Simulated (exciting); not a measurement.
**MgSc: 7 runs along one coordinate**

System: MgSc (Pm-3m, 2 atoms in the cell).
Method: Kohn-Sham DFT of a periodic cell, PBEsol, all-electron LAPW+lo, shipped species files, no spin polarisation (exciting sodium).

The 7 runs differ only in the geometry, by an even scaling of the cell at fixed fractional positions. The structure derives from a Materials Project entry.

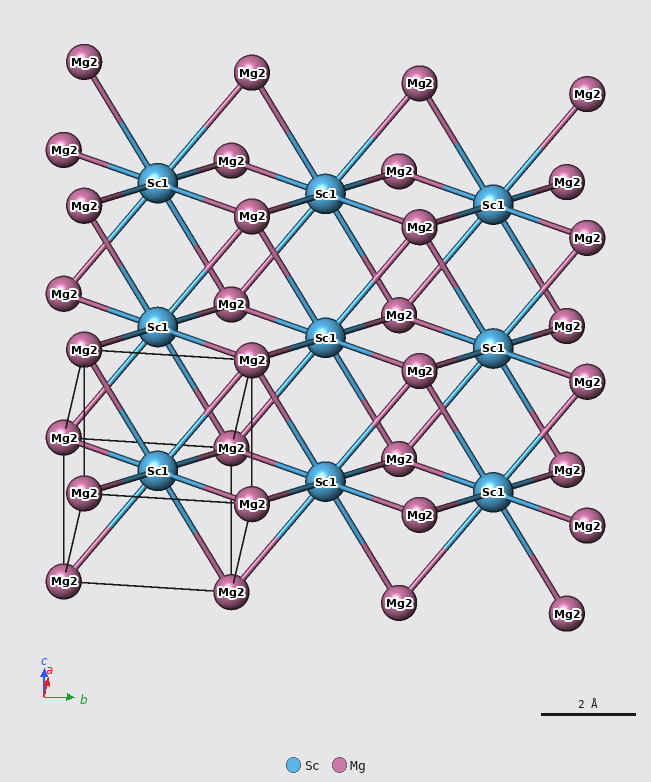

Figure 1. The structure of run 4 (ball-and-stick view of the cell of the calculation, repeated 1 × 3 × 3, seen at an oblique angle; atoms are numbered from 1 in the order of the input). An atom can appear more than once, as a periodic image.

## Input of run 4
```
<input>
  <title>MgSc</title>
  <structure speciespath="./" tshift="false">
    <crystal scale="1">
      <basevect>6.796307864171 0.000000000000 0.000000000000</basevect>
      <basevect>0.000000000000 6.796307864171 0.000000000000</basevect>
      <basevect>0.000000000000 0.000000000000 6.796307864171</basevect>
    </crystal>
    <species speciesfile="Sc.xml" rmt="2">
      <atom coord="0.500000000000 0.500000000000 0.500000000000"/>
    </species>
    <species speciesfile="Mg.xml" rmt="2">
      <atom coord="0.000000000000 0.000000000000 0.000000000000"/>
    </species>
  </structure>
  <groundstate do="fromscratch" ngridk="7 7 7" rgkmax="9" gmaxvr="14" lmaxapw="10" lmaxmat="10" lmaxvr="8" xctype="GGA_PBE_SOL" stype="Fermi Dirac" swidth="0.00183747" nempty="14" ValenceRelativity="iora*" epsengy="1e-05" epspot="1e-05" maxscl="60" tforce="true" outputlevel="normal"/>
  <properties>
    <chargedensityplot>
      <plot3d>
        <box grid="18 18 18">
          <origin coord="0 0 0"/>
          <point coord="1 0 0"/>
          <point coord="0 1 0"/>
          <point coord="0 0 1"/>
        </box>
      </plot3d>
    </chargedensityplot>
    <elfplot>
      <plot3d>
        <box grid="18 18 18">
          <origin coord="0 0 0"/>
          <point coord="1 0 0"/>
          <point coord="0 1 0"/>
          <point coord="0 0 1"/>
        </box>
      </plot3d>
    </elfplot>
    <exccplot>
      <plot3d>
        <box grid="18 18 18">
          <origin coord="0 0 0"/>
          <point coord="1 0 0"/>
          <point coord="0 1 0"/>
          <point coord="0 0 1"/>
        </box>
      </plot3d>
    </exccplot>
  </properties>
</input>
```

Command:
```bash
OMP_NUM_THREADS=1 exciting_smp
```

Run 5 has the same physical settings and fractional positions; its lattice vectors (Å) are:
```
   3.620269    0.000000    0.000000
   0.000000    3.620269    0.000000
   0.000000    0.000000    3.620269
```

## Results, with one run withheld

| run | volume per atom (Å³) | free energy per atom, from the lowest run given (meV) |
| --- | --- | --- |
| 1 | 21.864 | 3.48 |
| 2 | 22.329 | 0.06 |
| 3 | 22.794 | 0.00 |
| 4 | 23.259 | 2.82 |
| 5 | 23.724 | ? |
| 6 | 24.189 | 16.23 |
| 7 | 24.655 | 26.43 |

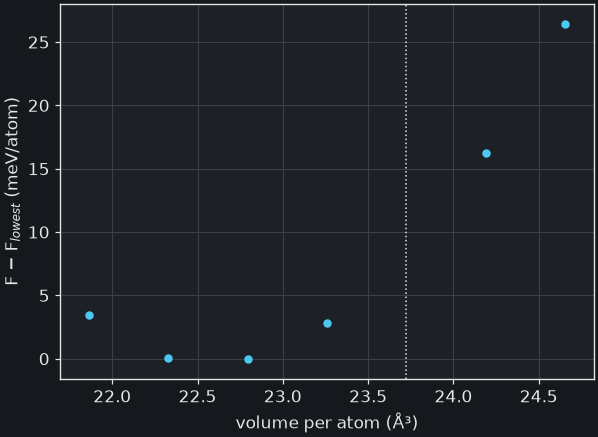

Figure 2. Free energy per atom of the runs given; the dotted line marks run 5.

What should run 5 give?

A cubic polynomial in V^(−2/3) (the Birch–Murnaghan form), fitted to the 6 runs given, misses them by at most 0.04 meV per atom. With x = V^(−2/3) − 0.12312 Å⁻², it reads F = 1.8766 − 2161.9 x + 5.2538e+05 x² − 5.4457e+05 x³ (meV per atom). At run 5 it gives 8.32 meV per atom, and the run itself gives 8.27. The fit has its minimum at 22.578 Å³ per atom, where V d²F/dV² gives 51.6 GPa: the bulk modulus at this level, since symmetry fixes the shape and the positions.

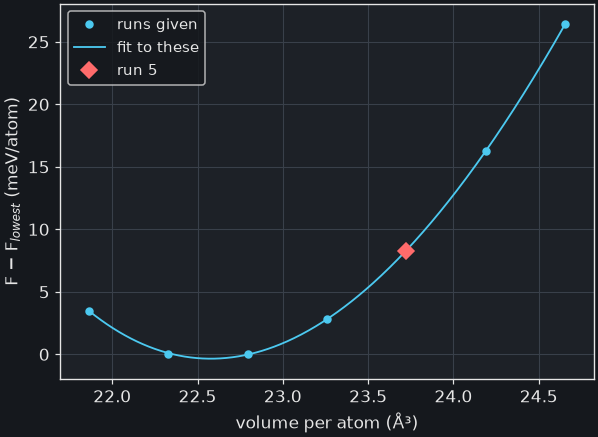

Figure 3. The fit and the withheld run.

## Some lines of the output (run 5)
```
[...]
 Total energy                               :      -963.23631322
 Fermi energy                               :         0.18476551
 DOS at Fermi energy (states/Ha/cell)       :        59.07977178
 Absolute change in total energy   (target) :  0.780308E-04  ( 0.100000E-04)
 Total energy                               :      -963.23630916
 Fermi energy                               :         0.18476555
 DOS at Fermi energy (states/Ha/cell)       :        59.07985033
 Absolute change in total energy   (target) :  0.406415E-05  ( 0.100000E-04)
 Total energy                               :      -963.23630556
 Fermi energy                               :         0.18476556
 DOS at Fermi energy (states/Ha/cell)       :        59.07984901
 Absolute change in total energy   (target) :  0.359391E-05  ( 0.100000E-04)
 Total energy                               :      -963.23630746
 DOS at Fermi energy (states/Ha/cell)       :        59.07988165
```

Wall times with 2 atoms in the input: PBEsol equation of state (6 runs), 1.9 to 2.3 min each; PBEsol single point, 2.5 min. They ran on one thread of Arm Neoverse V1. Each time covers all that its run computed. The hosts were shared, so the times are rough.
